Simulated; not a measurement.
**Single-point calculation of ZrS**

System: ZrS (Fm-3m, 2 atoms in the cell).
Method: DFT LDA, scalar-relativistic, plane waves, PAW, no spin polarisation.

The structure derives from an entry of the Crystallography Open Database.

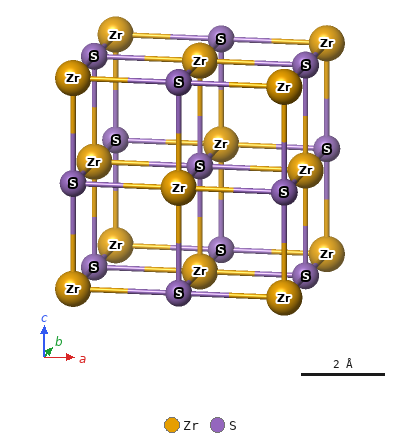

The structure as given in the input (ball-and-stick view of the cell 4 times as large as that of the calculation, set on its symmetry axes, seen slightly off an axis). An atom can appear more than once, as a periodic image.

Results in brief:

```tsv
quantity	value
outcome	converged
space group (tolerance 0.01 Å)	Fm-3m (225)
electrons treated	18
free energy	−4950.0798 eV
Fermi energy	14.412 eV
gap on the k-point mesh	none (metallic)
pressure	−8.76 GPa
largest force (length of the vector)	under 0.001 eV/Å
hardware	2 threads of Arm Neoverse N1, 24 GiB of memory available, shared host
wall time	0.91 s (CPU time 1.6 s)
peak memory	0.27 GiB
```

Notes:

The cell is under a tension of 8.8 GPa at this level, so it is not at its volume of zero pressure.

The input:
```yaml
crystal:
  lattice:
    - [0.0, 2.625, 2.625]
    - [2.625, 0.0, 2.625]
    - [2.625, 2.625, 0.0]
  atoms:
    - { symbol: Zr, position: [0.0, 0.0, 0.0] }
    - { symbol: S, position: [0.5, 0.5, 0.5] }
basis:
  ecutwfc: 420
kpoints:
  mp_grid: { grid: [6, 6, 6] }
hamiltonian:
  xc: lda
scf:
  occupations: { method: gaussian, width: 0.1 }
output:
  forces: true
  stress: true
  eigenvalues: true
```

Launched with:
```bash
dft run input.yaml --threads 2 --pin off --max-ram 6144MiB --backend cpu --events-out ev --progress --plain --runs-dir out
```

The program's output:
```
Engine: dft, aarch64-unknown-linux-gnu
Pseudopotentials: kind: paw
Pseudopotential: Zr, paw, valence charge 12, recommended cutoff 420 eV (normal), Zr.paw
Pseudopotential: S, paw, valence charge 6, recommended cutoff 420 eV (normal), S.paw
Functional definition: SPW92
  exchange = slater_x
  correlation = pw_c
Crystal: 2 atoms, lattice volume = 36.176 Å³
Basis set: ecut = 420 eV, 725 PW (Γ)
Bands: 13, of which v1, the nominal top of the filled ones, is band 9 counted from 1 (8 counted from 0)
Symmetry: 48 space group operations
Space group: Fm-3m (ITA 225), of the structure as read, at distance tolerance 3.3e-5 Å
k-points: 16 of 216
Non-local potential: Zr, projectors of the file, l = 0: 3, l = 1: 2, l = 2: 2, l = 3: 2
Non-local potential: S, projectors of the file, l = 0: 2, l = 1: 2, l = 2: 2
PAW form: soft (Blöchl's): semilocal exchange-correlation on the pseudo side does not see the compensation charge
PAW frozen core: Zr, regenerated for the run's functional, and the local potential with it (the file was generated under x = pbe(κ = 0.804, μ = 0.2195149727645171), c = pbe(β = 0.06672455060314922))
PAW frozen core: S, regenerated for the run's functional, and the local potential with it (the file was generated under x = pbe(κ = 0.804, μ = 0.2195149727645171), c = pbe(β = 0.06672455060314922))
PAW one-centre angular grid: Zr, 590 points (default); XC on 64 Gauss nodes
PAW one-centre angular grid: S, 110 points (default); XC on 64 Gauss nodes
Initial density: superposition of atomic densities (neutral atoms: chi_scale 0, normalization atom), corrected by the library's trained network
Initial wavefunctions: pseudopotential atomic-orbital guess
Functional: x = slater, c = lda
SCF iter   1: F=—  HF=-4950.082785 eV  |F-HF|=—  |Δ(HF+E_count)|=         —  Δρ=5.45e-3  dr2=4.06e-3  ethr=1.77e-3  ⟨swp⟩=5.2  Hψ=2622  notcnv=0
automatic band count: the SCF goes on with 17 bands, as 13 were too few: the levels above may hold too much charge
preconditioner: auto → Kerker (q_TF=auto, 2.429 Å⁻¹)  [metal: Δε(μ)=0.045 eV  Ē_g=11.412 eV  σ=0.100 eV  W_gap=0.25  n_scr=14 (ndim 8)  ℏωp=19.5 eV  f_vac=0.000  D(μ)=2.68/eV (n_scr^D=26)]
SCF iter   2: F=—  HF=-4950.080297 eV  |F-HF|=—  |Δ(HF+E_count)|=   2.49e-3  Δρ=3.23e-3  dr2=1.77e-3  ethr=2.26e-5  ⟨swp⟩=1.4  Hψ=416  notcnv=0
SCF iter   3: F=—  HF=-4950.079824 eV  |F-HF|=—  |Δ(HF+E_count)|=   4.73e-4  Δρ=4.06e-4  dr2=4.03e-5  ethr=9.85e-6  ⟨swp⟩=1.3  Hψ=256  notcnv=0
SCF iter   4: F=—  HF=-4950.079815 eV  |F-HF|=—  |Δ(HF+E_count)|=   9.15e-6  Δρ=1.84e-4  dr2=6.25e-6  ethr=2.24e-7  ⟨swp⟩=2.2  Hψ=375  notcnv=0
SCF iter   5: F=—  HF=-4950.079814 eV  |F-HF|=—  |Δ(HF+E_count)|=   5.91e-7  Δρ=2.65e-5  dr2=2.88e-7  ethr=3.47e-8  ⟨swp⟩=2.1  Hψ=366  notcnv=0
SCF iter   6: F=-4950.079814 eV  HF=-4950.079814 eV  |F-HF|=1.96e-8  |Δ(HF+E_count)|=   7.33e-8  Δρ=8.09e-6  dr2=3.09e-8  ethr=5.56e-10  ⟨swp⟩=6.9  Hψ=1217  notcnv=0
SCF 1 converged in 6 iterations: F = -4950.079814 eV  dr2 = 3.09e-8
  greatest PAW one-centre occupation: 0.997 electrons in one spin orbital (limit 2), on the Zr atom at site 0 (counted from 0), in its partial waves of l = 0
SCF converged after 6 iterations
Free energy (F): -4950.079814 eV
Harris-Foulkes:  -4950.079814 eV  (|F-HF|=1.96e-8)
Internal energy: -4950.066300 eV  (E = F + TS)
E sigma→0 (E₀):  -4950.073057 eV
Entropy (-TS):   -0.013514 eV (-6.757 meV/atom)
Fermi energy:    14.411765 eV
--- Per-component energies (eV) ---
  E_band       = -76.370523
  E_kinetic    = 444.787751
  E_local      = -704.892474  (includes V_loc(G=0)·N_el)
  E_nonlocal   = 112.885700
  E_hartree    = 220.525539
  E_xc         = -258.846042
  E_vxc        = -281.164545  (∫ρ·V_xc dr)
  E_paw        = -3418.070931  (= ΣΔE_a)
  E_vpaw       = -89.040190  (= ΣTr[D̂ρ^β])
  E_aug_tail   = 0.000025  (compensation charges beyond the density's cutoff)
  E_ewald      = -1346.979466
  E_core_change = 0.523598  (= ΣΔE_core)
  E_smearing   = -0.013514  (= −TS)
  E_closure    = 0.000000  (closes the sum)
  Σ components = -4950.079814   (vs F -4950.079814, Δ=0.00e0)
--- Forces (eV/Å), atoms counted from 1 ---
  atom   1  Zr    -0.00000000     0.00000000    -0.00000000
  atom   2  S      0.00000000    -0.00000000    -0.00000000
  max |Σ_I F_I| component: 2.56e-30 eV/Å
--- Stress (GPa, compression-positive) ---
       -8.764497      -0.000000       0.000000
       -0.000000      -8.764497       0.000000
        0.000000       0.000000      -8.764497
  P = ⅓ Tr σ = -8.7645 GPa (-87.645 kbar)
--- Band table (eV; the first three rows and the last of 16) ---
  k-point 0: bands = ["-35.5516", "-13.5589", "-13.5589", "-13.5589", "-1.4287", "10.8522", "10.8522", "10.8522", "12.9522", "12.9522", "12.9522", "13.6130", "13.6130", "16.1177", "21.5452", "26.5058", "26.5058"]
  k-point 1: bands = ["-35.5450", "-13.6489", "-13.5666", "-13.5666", "-1.0905", "9.2644", "9.8519", "9.8519", "13.4660", "13.4843", "13.4843", "15.1478", "15.1478", "17.4963", "22.4081", "25.0095", "25.1532"]
  k-point 2: bands = ["-35.5319", "-13.8223", "-13.5820", "-13.5820", "-0.3246", "7.2276", "8.7777", "8.7777", "14.3813", "14.7533", "14.7533", "17.8144", "17.8144", "18.3320", "22.2289", "22.2289", "22.5845"]
  k-point 15: bands = ["-35.5170", "-13.7907", "-13.7087", "-13.6796", "-0.3518", "8.2498", "8.5915", "8.8432", "12.9229", "15.6280", "15.7776", "16.6575", "16.8213", "19.7458", "22.0149", "23.4290", "24.7973"]
```

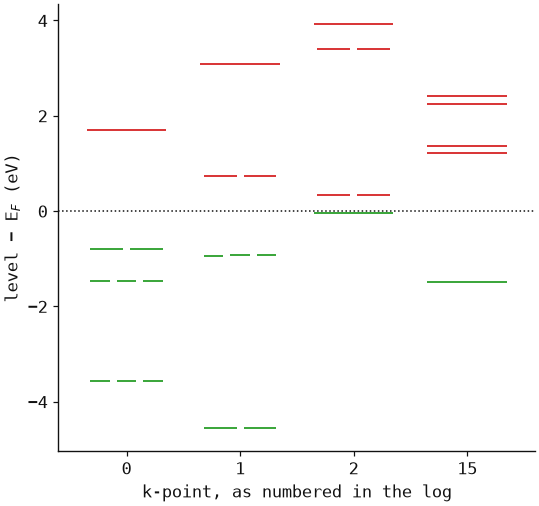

Kohn–Sham levels near the Fermi level (dotted) at the few k-points that the log prints; levels within 0.02 eV of each other stand side by side. The system is metallic on the full mesh.
